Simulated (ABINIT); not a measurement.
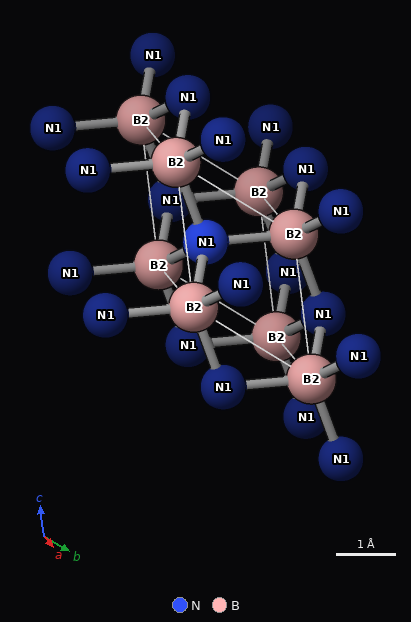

Fig. 1: The structure as given in the input (ball-and-stick view of the reduced cell, seen slightly off an axis; neighbours outside the cell are drawn fainter; atoms are numbered from 1 in the order of the input). An atom can appear more than once, as a periodic image. Near neighbours in the periodic cell (some may lie outside the picture): N has 4 B at 1.55 Å; B has 4 N at 1.55 Å.

# Geometry relaxation, with input and output: BN

System: BN (I-4m2, 2 atoms in the cell).
Method: Kohn-Sham DFT of a periodic cell, PBE, JTH PAW PBE v2.0, no spin polarisation (ABINIT 10.8.3).

The structure derives from a Materials Project entry. The geometry was changed: biaxial strain of -2 %.

The input
```
pp_dirpath "./"
pseudos "N.GGA_PBE-JTH.xml, B.GGA_PBE-JTH.xml"

acell 3*1.0
rprim
     0.0000000000     3.3575538466     3.4260753537
     3.3575538466     0.0000000000     3.4260753537
     3.3575538466     3.3575538466     0.0000000000
ntypat 2
znucl 7 5
natom 2
typat 1 2
xcart
     0.8883704900     0.8883704900     0.9065005000
     0.0000000000     0.0000000000     0.0000000000 Angstrom
chkprim 0
chksymtnons 0
tolsym 1.0e-6

ecut 707.496042 eV
pawecutdg 48.0
pawxcdev 0
pawovlp -1

kptopt 1
ngkpt 8 8 8
nshiftk 1
shiftk 0.0 0.0 0.0

ixc 11

nband 8
occopt 3
tsmear 0.05 eV

nstep 100
tolvrs 1.0e-9

iomode 3
prtwf 0
prtden 0
prteig 0
prtebands 0
enunit 2

ionmov 22
ntime 60
tolmxf 5.0e-5
```

Run on 1 thread of Arm Neoverse V1, 24 GiB of memory available, shared host.

Run as:
```bash
abinit run.abi > log 2>&1
```

Output
```
.Version 10.8.3 of ABINIT
 Symmetries : space group I-4 m 2 (#119); Bravais tI (body-center tetrag.)
================================================================================
 Values of the parameters that define the memory need of the present run
     intxc =       0    ionmov =      22      iscf =      17    lmnmax =       8
     lnmax =       4     mgfft =      24  mpssoang =       2    mqgrid =    3001
     natom =       2  nloc_mem =       2    nspden =       1   nspinor =       1
    nsppol =       1      nsym =       8    n1xccc =       1    ntypat =       2
    occopt =       3   xclevel =       2
       mpw =         507          nfft =       13824          nkpt =          59
 PAW method is used; the additional fine FFT grid is defined by:
   mgfftf=        30    nfftf =     27000
================================================================================
================================================================================

--------------------------------------------------------------------------------
------------- Echo of variables that govern the present computation ------------
--------------------------------------------------------------------------------
 -outvars: echo values of preprocessed input variables --------
            acell      1.0000000000E+00  1.0000000000E+00  1.0000000000E+00 Bohr
              amu      1.40067400E+01  1.08110000E+01
          chkprim           0
      chksymtnons           0
             ecut      2.60000000E+01 Hartree
           enunit           2
           ionmov          22
                       outvar_i_n : Printing only first  50 k-points.
              ixc          11
                       outvar_i_n : Printing only first  50 k-points.
         kptrlatt        8    0    0      0    8    0      0    0    8
          kptrlen      3.79863855E+01
            natom           2
            nband           8
            ngfft          24      24      24
          ngfftdg          30      30      30
             nkpt          59
            nstep         100
             nsym           8
            ntime          60
           ntypat           2
                       prtocc : prtvol=0, do not print more k-points.
           occopt           3
        pawecutdg      4.80000000E+01 Hartree
          pawovlp     -1.0000000000E+00
         pawxcdev           0
           prtden           0
        prtebands           0
           prteig           0
            prtwf           0
            rprim      0.0000000000E+00  3.3575538466E+00  3.4260753537E+00
                       3.3575538466E+00  0.0000000000E+00  3.4260753537E+00
                       3.3575538466E+00  3.3575538466E+00  0.0000000000E+00
          spgroup         119
           tolsym      1.00000000E-06
           tolvrs      1.00000000E-09
           tsmear      1.83746611E-03 Hartree
            typat      1  2
           useylm           1
                       outvars : Printing only first  50 k-points.
           xangst      8.8837049000E-01  8.8837049000E-01  9.0650050000E-01
                       6.0246721898E-10  6.0246721898E-10  6.0774275503E-10
            xcart      1.6787769244E+00  1.6787769244E+00  1.7130376780E+00
                       1.1384980437E-09  1.1384980437E-09  1.1484673620E-09
             xred      2.5000000017E-01  2.5000000017E-01  2.5000000017E-01
                       1.6760684507E-10  1.6760684507E-10  1.7147872011E-10
            znucl        7.00000    5.00000

================================================================================

 chkinp: Checking input parameters for consistency.

================================================================================
== DATASET  1 ==================================================================

--- !DatasetInfo
iteration_state: {dtset: 1, }
dimensions: {natom: 2, nkpt: 59, mband: 8, nsppol: 1, nspinor: 1, nspden: 1, mpw: 507, }
cutoff_energies: {ecut:  26.0, pawecutdg:  48.0, }
electrons: {nelect:   8.00000000E+00, charge:   0.00000000E+00, occopt:   3.00000000E+00, tsmear:   1.83746611E-03, }
meta: {optdriver: 0, ionmov: 22, optcell: 0, iscf: 17, paral_kgb: 0, }
...

 Exchange-correlation functional for the present dataset will be:
  GGA: Perdew-Burke-Ernzerhof functional - ixc=11
  J.P.Perdew, K.Burke, M.Ernzerhof, PRL 77, 3865 (1996)

 Real(R)+Recip(G) space primitive vectors, cartesian coordinates (Bohr,Bohr^-1):
 R(1)=  0.0000000  3.3575538  3.4260754  G(1)= -0.1489179  0.1489179  0.1459396
 R(2)=  3.3575538  0.0000000  3.4260754  G(2)=  0.1489179 -0.1489179  0.1459396
 R(3)=  3.3575538  3.3575538  0.0000000  G(3)=  0.1489179  0.1489179 -0.1459396
 Unit cell volume ucvol=  7.7245445E+01 bohr^3
 Angles (23,13,12)=  6.03352448E+01  6.03352448E+01  5.93295104E+01 degrees

 Coarse grid specifications (used for wave-functions):

 getcut: wavevector=  0.0000  0.0000  0.0000  ngfft=  24  24  24
         ecut(hartree)=     26.000   => boxcut(ratio)=   2.18011

 Fine grid specifications (used for densities):

 getcut: wavevector=  0.0000  0.0000  0.0000  ngfft=  30  30  30
         ecut(hartree)=     48.000   => boxcut(ratio)=   2.00740

--- Pseudopotential description ------------------------------------------------
- pspini: atom type   1  psp file is ./N.GGA_PBE-JTH.xml
 Pseudopotential format is: paw10
 basis_size (lnmax)=  4 (lmn_size=  8), orbitals=   0   0   1   1
 Spheres core radius: rc_sph= 1.20497474
 Shapefunction is SIN type: shapef(r)=[sin(pi*r/rshp)/(pi*r/rshp)]**2
 Radius for shape functions =  1.00243812
 Compensation charge density is not taken into account in XC energy/potential

- pspini: atom type   2  psp file is ./B.GGA_PBE-JTH.xml
 Pseudopotential format is: paw10
 basis_size (lnmax)=  4 (lmn_size=  8), orbitals=   0   0   1   1
 Spheres core radius: rc_sph= 1.70616958
 Shapefunction is SIN type: shapef(r)=[sin(pi*r/rshp)/(pi*r/rshp)]**2
 Radius for shape functions =  1.40269776
 Compensation charge density is not taken into account in XC energy/potential

   5.83076110E+01                                ecore*ucvol(ha*bohr**3)
--------------------------------------------------------------------------------

================================================================================

=== [ionmov=22] Limited-memory Broyden-Fletcher-Goldfarb-Shanno method
================================================================================

--- Iteration: ( 1/60) Internal Cycle: (1/1)
--------------------------------------------------------------------------------

---SELF-CONSISTENT-FIELD CONVERGENCE--------------------------------------------

--- !BeginCycle
iteration_state: {dtset: 1, itime: 1, icycle: 1, }
solver: {iscf: 17, nstep: 100, nline: 4, wfoptalg: 10, }
tolerances: {tolvrs: 1.00E-09, }
...

     iter   Etot(hartree)      deltaE(h)  residm     nres2
 ETOT  1  -12.987108730854    -1.299E+01 1.368E-01 1.781E+01
 ETOT  2  -12.980242262640     6.866E-03 1.953E-02 2.678E+00
 ETOT  3  -12.977647259581     2.595E-03 1.688E-03 2.675E-01
 ETOT  4  -12.977563802161     8.346E-05 6.144E-04 5.431E-03
 ETOT  5  -12.977580066681    -1.626E-05 9.553E-05 1.101E-03
 ETOT  6  -12.977582091422    -2.025E-06 3.246E-05 1.888E-05
 ETOT  7  -12.977582103330    -1.191E-08 4.923E-06 1.353E-06
 ETOT  8  -12.977582101537     1.793E-09 1.736E-06 1.244E-07
 ETOT  9  -12.977582101477     6.027E-11 2.639E-07 1.196E-09
 ETOT 10  -12.977582101477    -2.167E-13 9.449E-08 7.232E-10

 At SCF step   10       nres2   =  7.23E-10 < tolvrs=  1.00E-09 =>converged.

 Cartesian components of stress tensor (hartree/bohr^3)
  sigma(1 1)= -6.82027607E-04  sigma(3 2)=  0.00000000E+00
  sigma(2 2)= -6.82027607E-04  sigma(3 1)=  0.00000000E+00
  sigma(3 3)= -2.33815234E-04  sigma(2 1)=  0.00000000E+00

--- !ResultsGS
iteration_state: {dtset: 1, itime: 1, icycle: 1, }
comment   : Summary of ground state results
lattice_vectors:
- [  0.0000000,   3.3575538,   3.4260754, ]
- [  3.3575538,   0.0000000,   3.4260754, ]
- [  3.3575538,   3.3575538,   0.0000000, ]
lattice_lengths: [   4.79699,    4.79699,    4.74830, ]
lattice_angles: [ 60.335,  60.335,  59.330, ] # degrees, (23, 13, 12)
lattice_volume:   7.7245445E+01
convergence: {deltae: -2.167E-13, res2:  7.232E-10, residm:  9.449E-08, diffor: null, }
etotal    :  -1.29775821E+01
entropy   :   0.00000000E+00
fermie    :   3.94208086E-01
cartesian_stress_tensor: # hartree/bohr^3
- [ -6.82027607E-04,   0.00000000E+00,   0.00000000E+00, ]
- [  0.00000000E+00,  -6.82027607E-04,   0.00000000E+00, ]
- [  0.00000000E+00,   0.00000000E+00,  -2.33815234E-04, ]
pressure_GPa:   1.5670E+01
xred      :
- [  2.5000E-01,   2.5000E-01,   2.5000E-01,  N]
- [  1.6761E-10,   1.6761E-10,   1.7148E-10,  B]
cartesian_forces: # hartree/bohr
- [  4.73661379E-28,  -4.73661379E-28,   4.78924283E-28, ]
- [ -4.73661379E-28,   4.73661379E-28,  -4.78924283E-28, ]
force_length_stats: {min:   8.23455325E-28, max:   8.23455325E-28, mean:   8.23455325E-28, }
...

 Integrated electronic density in atomic spheres:
 ------------------------------------------------
 Atom  Sphere_radius  Integrated_density
    1        1.20497          2.69766231
    2        1.70617          2.14522045

---OUTPUT-----------------------------------------------------------------------

 Cartesian coordinates (xcart) [bohr]
  1.67877692443850E+00  1.67877692443850E+00  1.71303767799847E+00
  1.13849804370308E-09  1.13849804370308E-09  1.14846736200845E-09
 Reduced coordinates (xred)
  2.50000000167607E-01  2.50000000167607E-01  2.50000000171479E-01
  1.67606845069557E-10  1.67606845069557E-10  1.71478720112361E-10
 Cartesian forces (fcart) [Ha/bohr]; max,rms= 4.78924E-28 4.75422E-28 (free atoms)
  4.73661378963738E-28 -4.73661378963738E-28  4.78924283170738E-28
 -4.73661378963738E-28  4.73661378963738E-28 -4.78924283170738E-28
 Gradient of E wrt nuclear positions in reduced coordinates (gred)
 -5.04870979341444E-29 -3.23117426778526E-27  1.50591956590589E-44
  5.04870979341444E-29  3.23117426778526E-27 -1.50591956590589E-44
 Total energy (etotal) [Ha]= -1.29775821014770E+01

 At Broyd/MD step   1, gradients are converged :
  max grad (force/stress) = 4.7892E-28 < tolmxf= 5.0000E-05 ha/bohr (free atoms)

================================================================================

 ----iterations are completed or convergence reached----

 Mean square residual over all n,k,spin=   23.764E-11; max=  94.489E-09
 reduced coordinates (array xred) for    2 atoms
       0.250000000168      0.250000000168      0.250000000171
       0.000000000168      0.000000000168      0.000000000171
 rms dE/dt=  2.6386E-27; max dE/dt=  1.0097E-28; dE/dt below (all hartree)
    1       0.000000000000     -0.000000000000      0.000000000000
    2       0.000000000000      0.000000000000      0.000000000000

 cartesian coordinates (angstrom) at end:
    1      0.88837049000000     0.88837049000000     0.90650050000000
    2      0.00000000060247     0.00000000060247     0.00000000060774

 cartesian forces (hartree/bohr) at end:
    1      0.00000000000000    -0.00000000000000     0.00000000000000
    2     -0.00000000000000     0.00000000000000    -0.00000000000000
 frms,max,avg= 4.7542215E-28 4.7892428E-28   0.000E+00  0.000E+00  0.000E+00 h/b

 cartesian forces (eV/Angstrom) at end:
    1      0.00000000000000    -0.00000000000000     0.00000000000000
    2     -0.00000000000000     0.00000000000000    -0.00000000000000
 frms,max,avg= 2.4447190E-26 2.4627277E-26   0.000E+00  0.000E+00  0.000E+00 e/A
 length scales=  1.000000000000  1.000000000000  1.000000000000 bohr
              =  0.529177210544  0.529177210544  0.529177210544 angstroms
 Fermi (or HOMO) energy (hartree) =   0.39421   Average Vxc (hartree)=  -0.47647
 Eigenvalues (hartree) for nkpt=  59  k points:
 kpt#   1, nband=  8, wtk=  0.00195, kpt=  0.0000  0.0000  0.0000 (reduced coord)
  -0.42231    0.32969    0.33743    0.33743    0.66211    0.66211    0.66747    0.73322
      occupation numbers for kpt#   1
   2.00000    2.00000    2.00000    2.00000    0.00000    0.00000    0.00000    0.00000
 prteigrs : prtvol=0 or 1, do not print more k-points.

 Fermi (or HOMO) energy (eV) =  10.72695   Average Vxc (eV)= -12.96546
 Eigenvalues (   eV  ) for nkpt=  59  k points:
 kpt#   1, nband=  8, wtk=  0.00195, kpt=  0.0000  0.0000  0.0000 (reduced coord)
 -11.49170    8.97133    9.18202    9.18202   18.01701   18.01701   18.16285   19.95201
 prteigrs : prtvol=0 or 1, do not print more k-points.

--- !EnergyTerms
iteration_state     : {dtset: 1, itime: 1, icycle: 1, }
comment             : Components of total free energy in Hartree
kinetic             :  8.02383484777445E+00
hartree             :  1.78049477394328E+00
xc                  : -3.93301416310388E+00
Ewald energy        : -1.33092100782333E+01
psp_core            :  7.54835589341292E-01
local_psp           : -7.68121145026253E+00
PAW spherical_terms :  1.38668351584928E+00
internal            : -1.29775869646914E+01
'-kT*entropy'       :  6.26635405992691E-16
total_energy        : -1.29775869646914E+01
total_energy_eV     : -3.53138131437025E+02
...

--- !EnergyTermsDC
iteration_state     : {dtset: 1, itime: 1, icycle: 1, }
comment             : '"Double-counting" decomposition of free energy'
band_energy         :  3.14688250609866E-01
Ewald energy        : -1.33092100782333E+01
psp_core            :  7.54835589341292E-01
xc_dc               : -9.75653817106551E-01
PAW spherical_terms :  2.37757953911606E-01
internal            : -1.29775821014770E+01
'-kT*entropy'       :  6.26635405992691E-16
total_energy_dc     : -1.29775821014770E+01
total_energy_dc_eV  : -3.53137999102222E+02
...

--- !EnergyTermsWithPAWCore
iteration_state     : {dtset: 1, itime: 1, icycle: 1, }
comment             : 'Components of total free energy, including PAW core contributions'
Total energy        : -7.96963408843418E+01
Total energy DC     : -7.96963360211275E+01
Total energy (eV)   : -2.16864791419519E+03
Total energy DC (eV): -2.16864778186039E+03
...

 Cartesian components of stress tensor (hartree/bohr^3)
  sigma(1 1)= -6.82027607E-04  sigma(3 2)=  0.00000000E+00
  sigma(2 2)= -6.82027607E-04  sigma(3 1)=  0.00000000E+00
  sigma(3 3)= -2.33815234E-04  sigma(2 1)=  0.00000000E+00

-Cartesian components of stress tensor (GPa)         [Pressure=  1.5670E+01 GPa]
- sigma(1 1)= -2.00659450E+01  sigma(3 2)=  0.00000000E+00
- sigma(2 2)= -2.00659450E+01  sigma(3 1)=  0.00000000E+00
- sigma(3 3)= -6.87908169E+00  sigma(2 1)=  0.00000000E+00

== END DATASET(S) ==============================================================
================================================================================

 -outvars: echo values of variables after computation  --------
            acell      1.0000000000E+00  1.0000000000E+00  1.0000000000E+00 Bohr
           etotal     -1.2977582101E+01
            fcart      4.7366137896E-28 -4.7366137896E-28  4.7892428317E-28
                      -4.7366137896E-28  4.7366137896E-28 -4.7892428317E-28
            rprim      0.0000000000E+00  3.3575538466E+00  3.4260753537E+00
                       3.3575538466E+00  0.0000000000E+00  3.4260753537E+00
                       3.3575538466E+00  3.3575538466E+00  0.0000000000E+00
           strten     -6.8202760712E-04 -6.8202760712E-04 -2.3381523414E-04
                       0.0000000000E+00  0.0000000000E+00  0.0000000000E+00
           xangst      8.8837049000E-01  8.8837049000E-01  9.0650050000E-01
                       6.0246721898E-10  6.0246721898E-10  6.0774275503E-10
             xred      2.5000000017E-01  2.5000000017E-01  2.5000000017E-01
                       1.6760684507E-10  1.6760684507E-10  1.7147872011E-10
 Calculation completed.
```

Results in brief

| quantity | value |
| --- | --- |
| outcome | converged |
| space group (tolerance 0.01 Å) | I-4m2 (119) |
| electrons treated | 8 |
| free energy | −353.1380 eV |
| Fermi energy | 10.727 eV |
| gap on the k-point mesh | 4.30 eV |
| pressure | 15.67 GPa |
| final volume | 11.45 Å³ |
| largest force (length of the vector) | under 0.001 eV/Å |
| wall time | 8.2 s |
| peak memory | 0.08 GiB |
